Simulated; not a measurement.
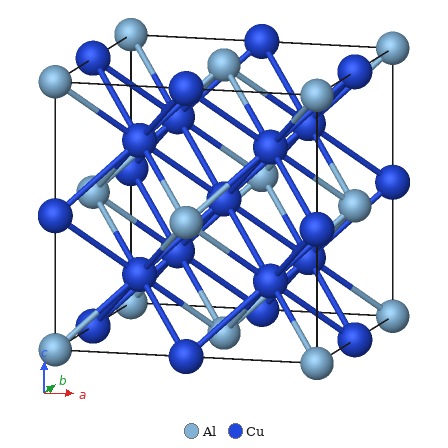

System: AlCu₃, space group Fm-3m (No. 225). The picture shows the conventional cell.

Input file:
```
crystal:
  lattice:
    - [0.0, 2.884041625, 2.884041625]
    - [2.884041625, 0.0, 2.884041625]
    - [2.884041625, 2.884041625, 0.0]
  atoms:
    - { symbol: Al, position: [0.0, 0.0, 0.0] }
    - { symbol: Cu, position: [0.5, 0.5, 0.5] }
    - { symbol: Cu, position: [0.25, 0.25, 0.25] }
    - { symbol: Cu, position: [0.75, 0.75, 0.75] }
basis:
  ecutwfc: 420
kpoints:
  mp_grid: { grid: [12, 12, 12] }
hamiltonian:
  xc: pbesol
scf:
  occupations: { method: fermi_dirac, width: 0.15 }
output:
  eigenvalues: true
phonons:
  method: dfpt
  eigenvectors: true
```

Launched with:
```bash
dft run input.yaml --threads 1 --pin off --max-ram 3072MiB --backend cpu --events-out ev --progress --plain --runs-dir out
```

Method: harmonic phonon frequencies at the zone centre with atoms at rest in the given cell, without the long-range term of polar modes, the three translations left out, imaginary frequencies are negative; plane waves with PAW datasets, Γ-centred k mesh. Level: PBEsol, no spin polarisation.

```json
{"setting": "wave cutoff", "value": "420 eV"}
{"setting": "k mesh", "value": "12×12×12"}
{"setting": "occupations", "value": "Fermi–Dirac"}
{"setting": "smearing width", "value": "0.15 eV"}
{"setting": "pressure", "value": "0 GPa"}
{"setting": "phonon method", "value": "linear response"}
```

What does the calculation give for the zone-centre optical phonon frequencies (the three acoustic modes are left out)?

No frequency is imaginary, so the structure is stable to these displacements (zone-boundary modes weren't tested here). The highest mode lies at 298.3 cm⁻¹. The optical modes lie at 162.3 (×3), 194.4 (×3), 298.3 (×3) cm⁻¹.

```
frequency (cm⁻¹)
           162.3
           162.3
           162.3
           194.4
           194.4
           194.4
           298.3
           298.3
           298.3
```

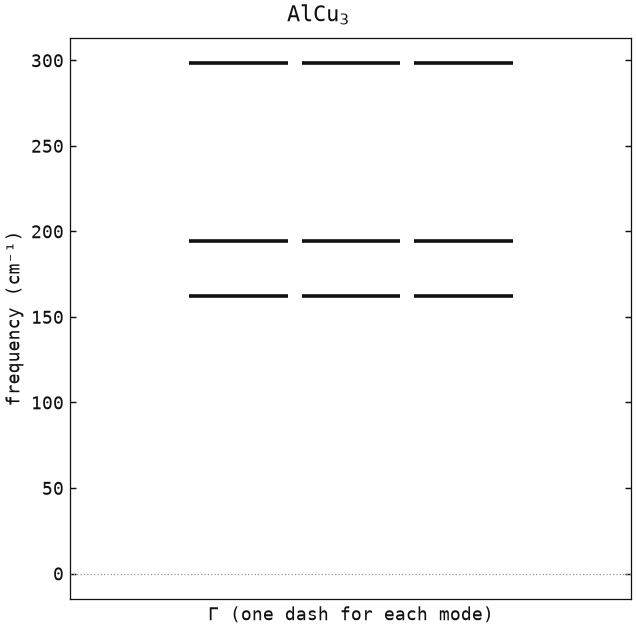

Caveats: metal sensitive to the k mesh.

Cost: a run of the PBEsol phonon calculation behind this needed 61 s of wall time on one thread of Intel Xeon 6975P-C (Granite Rapids), with a peak memory of 1.2 GiB. The host was shared, and the program was a development build.
